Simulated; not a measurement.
# Ge: geometry relaxation (part 1 of 2)

The run: geometry relaxation of Ge (P4₃2₁2, 12 atoms in the cell). Method and program: DFT LDA, scalar-relativistic, plane waves, PAW, no spin polarisation.

The structure derives from an entry of the Crystallography Open Database. Figures and captions count atoms from 1; the log counts them from 0 in places.

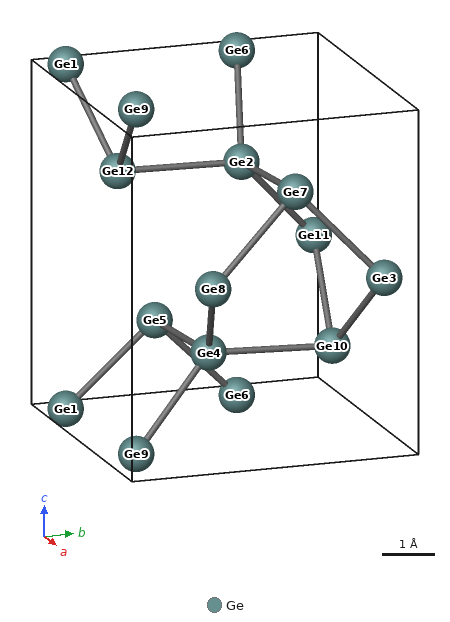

The structure as given in the input (ball-and-stick view of the cell of the calculation, seen slightly off an axis; atoms are numbered from 1 in the order of the input). Near neighbours in the crystal (not all of them lie inside the picture): Ge has 4 Ge at 2.46 to 2.49 Å.

**Results in brief**

| quantity | value |
| --- | --- |
| outcome | converged |
| space group (tolerance 0.01 Å) | P4₃2₁2 (96) |
| electrons treated | 168 |
| free energy | −50587.2525 eV |
| Fermi energy | 9.621 eV |
| gap on the k-point mesh | 0.49 eV |
| pressure | −0.01 GPa |
| final volume | 238.63 Å³ |
| largest force (length of the vector) at the end | 0.002 eV/Å |
| final cell | a = 5.874 Å, b = 5.874 Å, c = 6.915 Å, α = 90.00°, β = 90.00°, γ = 90.00° |
| hardware | 4 threads of AMD EPYC (Zen 5), 32 GiB of memory available, shared host |
| wall time | 24 s (CPU time 95 s) |
| peak memory | 1.1 GiB |

**Input**
```yaml
crystal:
  lattice:
    - [5.8782354565, 0.0, 0.0]
    - [0.0, 5.8782354565, 0.0]
    - [0.0, 0.0, 6.9298635551]
  atoms:
    - { symbol: Ge, position: [0.0884666343, 0.0884666343, 0.0] }
    - { symbol: Ge, position: [0.4115333657, 0.5884666343, 0.75] }
    - { symbol: Ge, position: [0.9115333657, 0.9115333657, 0.5] }
    - { symbol: Ge, position: [0.5884666343, 0.4115333657, 0.25] }
    - { symbol: Ge, position: [0.1709839459, 0.3698235269, 0.2534547427] }
    - { symbol: Ge, position: [0.1301764731, 0.6709839459, 0.0034547427] }
    - { symbol: Ge, position: [0.8290160541, 0.6301764731, 0.7534547427] }
    - { symbol: Ge, position: [0.8698235269, 0.3290160541, 0.5034547427] }
    - { symbol: Ge, position: [0.6709839459, 0.1301764731, -0.0034547427] }
    - { symbol: Ge, position: [0.6301764731, 0.8290160541, 0.2465452573] }
    - { symbol: Ge, position: [0.3290160541, 0.8698235269, 0.4965452573] }
    - { symbol: Ge, position: [0.3698235269, 0.1709839459, 0.7465452573] }
basis:
  ecutwfc: 420
kpoints:
  mp_grid: { grid: [6, 6, 4] }
hamiltonian:
  xc: lda
scf:
  occupations: { method: gaussian, width: 0.02 }
output:
  forces: true
  stress: true
  eigenvalues: true
  write_density: true
  write_potential: true
  elf: true
  volumetric_format: npy
relax:
  adjacent_minimum: "off"
  f_tol: 0.005
  max_steps: 80
  cell: { stress_tol: 0.05 }
```

Command:
```bash
dft run input.yaml --threads 4 --pin off --max-ram 10240MiB --backend cpu --events-out ev --progress --plain --runs-dir out
```

**The program's output**
```
Engine: dft, x86_64-unknown-linux-gnu
Pseudopotentials: kind: paw
Pseudopotential: Ge, paw, valence charge 14, recommended cutoff 420 eV (normal), Ge.paw
Functional definition: SPW92
  exchange = slater_x
  correlation = pw_c
Crystal: 12 atoms, lattice volume = 239.452 Å³
Basis set: ecut = 420 eV, 4643 PW (Γ)
Bands: 101, of which v1, the nominal top of the filled ones, is band 84 counted from 1 (83 counted from 0)
Symmetry: 8 space group operations
Space group: P43212 (ITA 96), of the structure as read, at distance tolerance 6.2e-5 Å
k-points: 30 of 144 (time reversal used)
Non-local potential: Ge, projectors of the file, l = 0: 2, l = 1: 2, l = 2: 3, l = 3: 1
PAW form: soft (Blöchl's): semilocal exchange-correlation on the pseudo side does not see the compensation charge
PAW frozen core: Ge, regenerated for the run's functional, and the local potential with it (the file was generated under x = pbe(κ = 0.804, μ = 0.2195149727645171), c = pbe(β = 0.06672455060314922))
PAW one-centre angular grid: Ge, 590 points (default); XC on 64 Gauss nodes
Initial density: superposition of atomic densities (neutral atoms: chi_scale 0, normalization atom), corrected by the library's trained network
Initial wavefunctions: pseudopotential atomic-orbital guess
Functional: x = slater, c = lda
SCF iter   1: F=—  HF=-50587.269091 eV  |F-HF|=—  |Δ(HF+E_count)|=         —  Δρ=4.60e-3  dr2=2.65e-2  ethr=1.77e-3  ⟨swp⟩=6.0  Hψ=10710  notcnv=0  defer=9
preconditioner: auto → Resta (q_TF=auto, 2.572 Å⁻¹)  ε∞=2.9  [insulator: Δε(μ)=0.477 eV  Ē_g=22.504 eV  σ=0.020 eV  W_gap=1.00  n_scr=80 (ndim 8)  ℏωp=31.1 eV  f_vac=0.000  D(μ)=0.00/eV (n_scr^D=0)  ε∞_Penn≈2.9]
SCF iter   2: F=—  HF=-50587.251406 eV  |F-HF|=—  |Δ(HF+E_count)|=   1.77e-2  Δρ=2.48e-3  dr2=8.86e-3  ethr=1.58e-5  ⟨swp⟩=2.5  Hψ=5373  notcnv=0  defer=202
SCF iter   3: F=—  HF=-50587.248166 eV  |F-HF|=—  |Δ(HF+E_count)|=   3.24e-3  Δρ=2.53e-4  dr2=1.59e-4  ethr=5.28e-6  ⟨swp⟩=2.0  Hψ=3410  notcnv=0  defer=202
SCF iter   4: F=—  HF=-50587.248114 eV  |F-HF|=—  |Δ(HF+E_count)|=   5.16e-5  Δρ=3.83e-5  dr2=2.01e-6  ethr=9.46e-8  ⟨swp⟩=2.0  Hψ=5214  notcnv=0  defer=202
SCF iter   5: F=—  HF=-50587.248112 eV  |F-HF|=—  |Δ(HF+E_count)|=   2.28e-6  Δρ=3.15e-5  dr2=1.12e-6  ethr=1.20e-9  ⟨swp⟩=2.0  Hψ=5214  notcnv=0  defer=202
SCF iter   6: F=—  HF=-50587.248110 eV  |F-HF|=—  |Δ(HF+E_count)|=   1.49e-6  Δρ=7.92e-6  dr2=7.84e-8  ethr=5.95e-11  ⟨swp⟩=10.2  Hψ=21589  notcnv=0
SCF iter   7: F=-50587.248110 eV  HF=-50587.248110 eV  |F-HF|=1.65e-8  |Δ(HF+E_count)|=   1.06e-7  Δρ=3.27e-6  dr2=1.19e-8  ethr=4.67e-11  ⟨swp⟩=7.3  Hψ=17923  notcnv=0
SCF 1 converged in 7 iterations: F = -50587.248110 eV  dr2 = 1.19e-8
  greatest PAW one-centre occupation: 0.998 electrons in one spin orbital (limit 2), on the Ge atom at site 1 (counted from 0), in its partial waves of l = 2
relax step   1: F+E_penalty+E_count = -50587.24811031 eV  Δ(F+E_penalty+E_count) = +0.000e0 eV  max|allowed force component| = 8.003e-2 eV/Å  Δτ_max = 0.0000 Å  P = -0.050 GPa  Ω = 239.452 Å³  (7 SCF iters, dr2 threshold 1.00e-7 eV, accepted)
Crystal: 12 atoms, lattice volume = 238.125 Å³
Basis set: ecut = 420 eV, 4603 PW (Γ)
Initial density: handed on by an earlier stage of this run
Initial wavefunctions: those handed on with the density
iter 1 solved again at ethr=1.03e-6 eV; its pass at ethr=3.10e-3 eV (dr2=1.72e-3 eV) is discarded
SCF iter   1: F=—  HF=-50587.252847 eV  |F-HF|=—  |Δ(HF+E_count)|=         —  Δρ=1.11e-3  dr2=1.75e-3  ethr=1.03e-6  ⟨swp⟩=3.9  Hψ=12568  notcnv=0
preconditioner: auto → Resta (q_TF=auto, 2.574 Å⁻¹)  ε∞=2.9  [insulator: Δε(μ)=0.492 eV  Ē_g=22.517 eV  σ=0.020 eV  W_gap=1.00  n_scr=80 (ndim 8)  ℏωp=31.2 eV  f_vac=0.000  D(μ)=0.00/eV (n_scr^D=0)  ε∞_Penn≈2.9]
SCF iter   2: F=—  HF=-50587.252517 eV  |F-HF|=—  |Δ(HF+E_count)|=   3.30e-4  Δρ=5.74e-4  dr2=3.95e-4  ethr=1.03e-6  ⟨swp⟩=1.9  Hψ=3147  notcnv=0
SCF iter   3: F=—  HF=-50587.252437 eV  |F-HF|=—  |Δ(HF+E_count)|=   7.99e-5  Δρ=7.00e-5  dr2=7.17e-6  ethr=2.35e-7  ⟨swp⟩=2.0  Hψ=3445  notcnv=0
SCF iter   4: F=—  HF=-50587.252436 eV  |F-HF|=—  |Δ(HF+E_count)|=   8.04e-7  Δρ=2.23e-5  dr2=9.50e-7  ethr=4.27e-9  ⟨swp⟩=2.0  Hψ=5550  notcnv=0
SCF iter   5: F=-50587.252435 eV  HF=-50587.252435 eV  |F-HF|=1.20e-8  |Δ(HF+E_count)|=   1.10e-6  Δρ=6.43e-6  dr2=4.66e-8  ethr=2.38e-10  ⟨swp⟩=9.7  Hψ=23844  notcnv=0
SCF 2 converged in 5 iterations: F = -50587.252435 eV  dr2 = 4.66e-8
  greatest PAW one-centre occupation: 0.998 electrons in one spin orbital (limit 2), on the Ge atom at site 2 (counted from 0), in its partial waves of l = 2
relax step   2: F+E_penalty+E_count = -50587.25243538 eV  Δ(F+E_penalty+E_count) = -4.325e-3 eV  max|allowed force component| = 1.287e-2 eV/Å  Δτ_max = 0.0185 Å  P = +0.125 GPa  Ω = 238.125 Å³  energy of the carried Pulay correction = +2.618e-4 eV  (5 SCF iters, dr2 threshold 4.00e-7 eV, accepted)
Crystal: 12 atoms, lattice volume = 238.632 Å³
Basis set: ecut = 420 eV, 4611 PW (Γ)
iter 1 solved again at ethr=2.93e-8 eV; its pass at ethr=3.10e-3 eV (dr2=4.92e-5 eV) is discarded
SCF iter   1: F=—  HF=-50587.252682 eV  |F-HF|=—  |Δ(HF+E_count)|=         —  Δρ=2.13e-4  dr2=5.02e-5  ethr=2.93e-8  ⟨swp⟩=2.9  Hψ=11728  notcnv=0
preconditioner: auto → Resta (q_TF=auto, 2.573 Å⁻¹)  ε∞=2.9  [insulator: Δε(μ)=0.486 eV  Ē_g=22.513 eV  σ=0.020 eV  W_gap=1.00  n_scr=80 (ndim 8)  ℏωp=31.2 eV  f_vac=0.000  D(μ)=0.00/eV (n_scr^D=0)  ε∞_Penn≈2.9]
SCF iter   2: F=—  HF=-50587.252683 eV  |F-HF|=—  |Δ(HF+E_count)|=   1.75e-6  Δρ=1.14e-4  dr2=1.48e-5  ethr=2.93e-8  ⟨swp⟩=1.0  Hψ=3030  notcnv=0
SCF iter   3: F=—  HF=-50587.252669 eV  |F-HF|=—  |Δ(HF+E_count)|=   1.38e-5  Δρ=7.35e-6  dr2=1.04e-7  ethr=8.81e-9  ⟨swp⟩=2.1  Hψ=3324  notcnv=0
SCF iter   4: F=-50587.252669 eV  HF=-50587.252669 eV  |F-HF|=2.64e-8  |Δ(HF+E_count)|=   3.76e-8  Δρ=3.37e-6  dr2=2.09e-8  ethr=2.52e-11  ⟨swp⟩=9.0  Hψ=19114  notcnv=0
SCF 3 converged in 4 iterations: F = -50587.252669 eV  dr2 = 2.09e-8
relax step   3: F+E_penalty+E_count = -50587.25266942 eV  Δ(F+E_penalty+E_count) = -2.340e-4 eV  max|allowed force component| = 2.411e-3 eV/Å  Δτ_max = 0.0035 Å  P = -0.008 GPa  Ω = 238.632 Å³  energy of the carried Pulay correction = +1.615e-4 eV  (4 SCF iters, dr2 threshold 4.23e-8 eV, accepted)
Initial wavefunctions: pseudopotential atomic-orbital guess (no wavefunctions were taken with the density)
iter 1 solved again at ethr=1.59e-7 eV; its pass at ethr=3.10e-3 eV (dr2=2.66e-4 eV) is discarded
SCF iter   1: F=—  HF=-50587.252531 eV  |F-HF|=—  |Δ(HF+E_count)|=         —  Δρ=4.33e-6  dr2=2.69e-8  ethr=1.59e-7  ⟨swp⟩=3.0  Hψ=17449  notcnv=0
eigensolver tolerance schedule: the retry pair's looser diagonalisation over-reported the residual by 9917.70 of it (diagonalisation noise at 1.03 of the residual, at the tolerance the schedule requests for it); recorded, not acted on — ethr = c·dr2/N_el stays at c = 1.0e-1
SCF iter   2: F=—  HF=-50587.252528 eV  |F-HF|=—  |Δ(HF+E_count)|=   2.73e-6  Δρ=2.27e-6  dr2=6.55e-9  ethr=1.60e-11  ⟨swp⟩=2.2  Hψ=5556  notcnv=0
SCF iter   3: F=—  HF=-50587.252528 eV  |F-HF|=—  |Δ(HF+E_count)|=  2.33e-10  Δρ=1.07e-6  dr2=1.76e-9  ethr=3.90e-12  ⟨swp⟩=2.0  Hψ=4791  notcnv=0
SCF iter   4: F=-50587.252528 eV  HF=-50587.252528 eV  |F-HF|=1.46e-11  |Δ(HF+E_count)|=  2.18e-10  Δρ=1.94e-7  dr2=7.51e-11  ethr=1.00e-12  ⟨swp⟩=4.0  Hψ=14442  notcnv=0
SCF 4 converged in 4 iterations: F = -50587.252528 eV  dr2 = 7.51e-11
  greatest PAW one-centre occupation: 0.998 electrons in one spin orbital (limit 2), on the Ge atom at site 0 (counted from 0), in its partial waves of l = 2
relax step   4: F+E_penalty+E_count = -50587.25252811 eV  Δ(F+E_penalty+E_count) = +1.413e-4 eV  max|allowed force component| = 2.410e-3 eV/Å  Δτ_max = 0.0000 Å  P = -0.007 GPa  Ω = 238.632 Å³  stress off target by 1.32e-2 GPa  SCF on the basis re-selected at this cell (its energy is not comparable with the rows above)  (4 SCF iters)
```

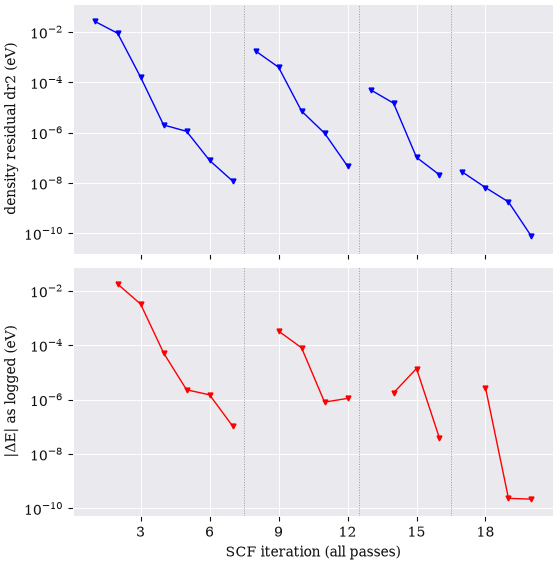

Convergence of the self-consistent field: density residual dr2 and size of the energy change against the SCF iteration. The dotted lines part the SCF passes of the relaxation: geometry steps, rejected trials and re-solves on a re-selected basis. The passes take 7, 5, 4 and 4 iterations.

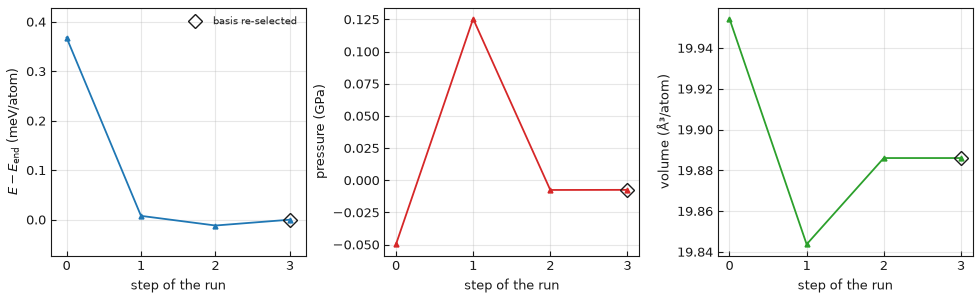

Progress of the relaxation, step by step (the first geometry is step 0 here and step 1 in the log).

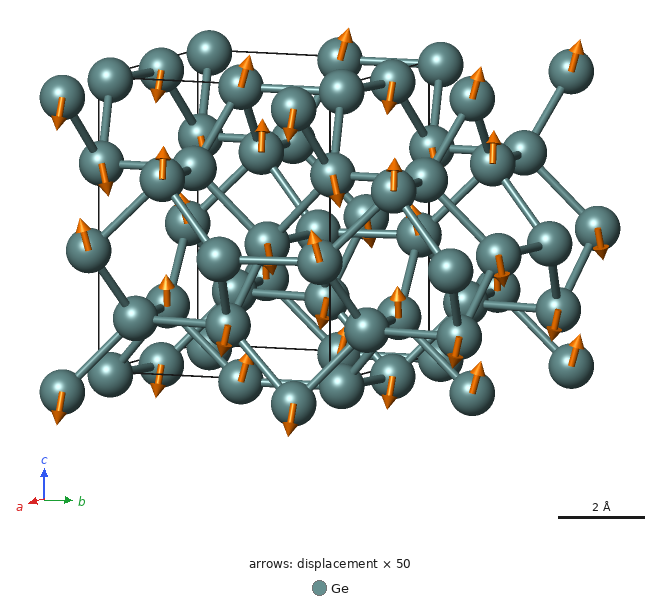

The starting structure with the displacements (without the part carried along by the change of the cell) as orange arrows, magnified 50 times (ball-and-stick view of the cell of the calculation, repeated 2 × 2 × 1, seen slightly off an axis). Over 2 geometry steps the energy falls by 0.4 meV per atom. The largest force component goes from 0.08 to 0.0024 eV/Å. Pressure: −0.05 GPa at the start and −0.01 GPa at the end. The largest moves relative to the cell, 0.016 Å, are those of 8 atoms (Ge5, Ge6, Ge7, Ge8 and others). The drawn cell changes as follows: a = b 5.878 → 5.874 Å (−0.1 %), c 6.930 → 6.915 Å (−0.2 %); the volume changes by −0.3 %. Among the contacts that change: Ge1–Ge12 2.461 → 2.470 Å, Ge1–Ge6 2.466 → 2.461 Å. The space group stays P4_32_12 (No. 96). A last SCF at the same geometry on a re-selected plane-wave basis shifts the energy by +0.0 meV per atom. (Atoms are counted from 1 in the order of the input.)

```
basis re-selected at this cell: Δ(F+E_penalty+E_count) = +1.413e-4 eV, ΔP = +0.000 GPa vs the last step (what re-selecting the basis moved, of the pressure what is left beyond the Pulay correction that the steps carried, after the strain that the cell walked since its last selection, with what the two solves' SCF thresholds leave and, on support functions, any second-order correction that the steps lacked; it is no measure of the basis error at this ecutwfc). This SCF's stress stands 1.32e-2 GPa from its target on what of the cell is left free (relax.cell.stress_tol is 5.00e-2 GPa) and its largest allowed force component is 2.41e-3 eV/Å (relax.f_tol is 5.00e-3 eV/Å): within both
SCF converged after 4 iterations
Free energy (F): -50587.252528 eV
Harris-Foulkes:  -50587.252528 eV  (|F-HF|=1.46e-11)
Internal energy: -50587.252528 eV  (E = F + TS)
E sigma→0 (E₀):  -50587.252528 eV
Fermi energy:    9.620814 eV
--- Per-component energies (eV) ---
  E_band       = -1582.191847
  E_kinetic    = 1346.430670
  E_local      = -27553.691064  (includes V_loc(G=0)·N_el)
  E_nonlocal   = 5052.014655
  E_hartree    = 12074.357718
  E_xc         = -906.677057
  E_vxc        = -786.766484  (∫ρ·V_xc dr)
  E_paw        = -23287.580125  (= ΣΔE_a)
  E_vpaw       = -3788.899516  (= ΣTr[D̂ρ^β])
  E_aug_tail   = 0.003688  (compensation charges beyond the density's cutoff)
  E_ewald      = -17335.010928
  E_core_change = 22.899915  (= ΣΔE_core)
  E_smearing   = -0.000000  (= −TS)
  E_closure    = -0.000000  (closes the sum)
  Σ components = -50587.252528   (vs F -50587.252528, Δ=0.00e0)
--- Forces (eV/Å), atoms counted from 1 ---
  atom   1  Ge     0.00049379     0.00049379    -0.00000000
  atom   2  Ge    -0.00049379     0.00049379     0.00000000
  atom   3  Ge    -0.00049379    -0.00049379    -0.00000000
  atom   4  Ge     0.00049379    -0.00049379     0.00000000
  atom   5  Ge    -0.00040985     0.00241046     0.00000017
  atom   6  Ge    -0.00241046    -0.00040985     0.00000017
  atom   7  Ge     0.00040985    -0.00241046     0.00000017
  atom   8  Ge     0.00241046     0.00040985     0.00000017
  atom   9  Ge    -0.00040985    -0.00241046    -0.00000017
  atom  10  Ge    -0.00241046     0.00040985    -0.00000017
  atom  11  Ge     0.00040985     0.00241046    -0.00000017
  atom  12  Ge     0.00241046    -0.00040985    -0.00000017
  max |Σ_I F_I| component: 7.46e-17 eV/Å
--- Stress (GPa, compression-positive) ---
       -0.013168       0.000000       0.000000
        0.000000      -0.013168       0.000000
        0.000000      -0.000000       0.004080
  P = ⅓ Tr σ = -0.0074 GPa (-0.074 kbar)
```
